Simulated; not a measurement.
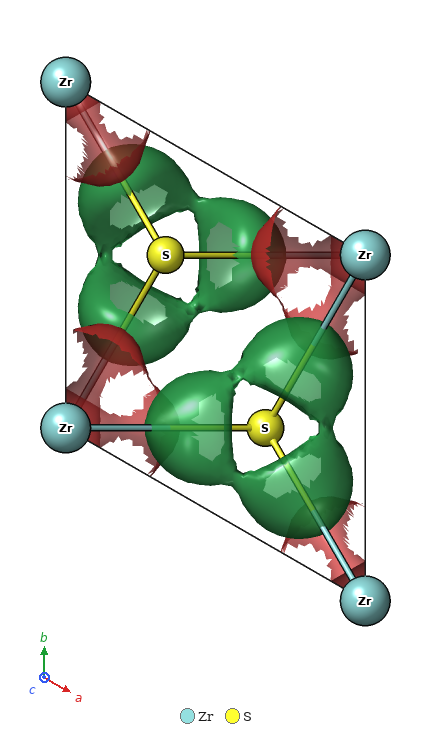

*ZrS$_{2}$. Density of the crystal less the sum of free-atom densities: green surfaces at +0.06 and red ones at −0.06 e/Å³, in the conventional cell seen along the c axis (the regions close to the nuclei are left out). Cores are masked to 1.0 Å (Zr) and 0.7 Å (S).*

Space group P-3m1. The cell comes from a database of computed structures, not from a measurement.

Computed with an electronic-structure code, DFT PBE, scalar-relativistic, plane waves, PAW.

The plotted fields are those of the smooth pseudo-waves, so they aren't physical inside the PAW spheres.

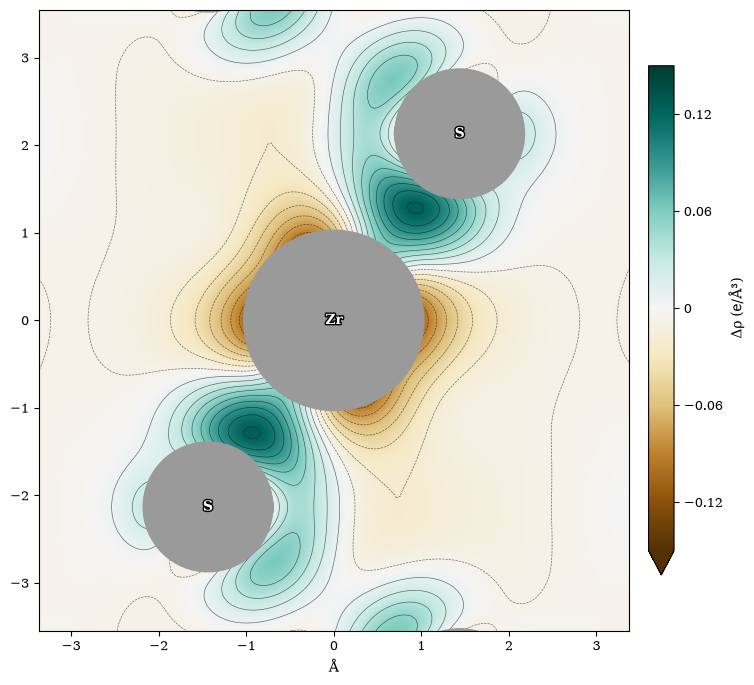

Also shown: a map on the (110) plane of the conventional cell, with grey discs over the atomic cores.

### Describe the bonding charge.

S–Zr (2.57 Å): Δρ is +0.09 e/Å³ at the midpoint.
- Over the whole cell, outside the masked cores, the largest gain, 0.12 e/Å³, lies 1.0 Å from a sulfur nucleus and 1.6 Å from a zirconium one, and the largest loss lies at the edge of the masked core of Zr.
- The rearranged charge, half the integral of |Δρ|, is about 0.25 e an atom.
- Bader charges: Zr +2.09 and S −1.04 e.

Timing: the run behind this (3 atoms in its input) took 26 s (wall time) on one thread of Arm Neoverse V1, with a peak memory of 0.36 GiB. Launch command: `dft run input.yaml --threads 1 --pin off --max-ram 3072MiB --backend cpu --events-out ev --progress --plain --runs-dir out`. The host was shared, so the time is rough. The program was a development build.
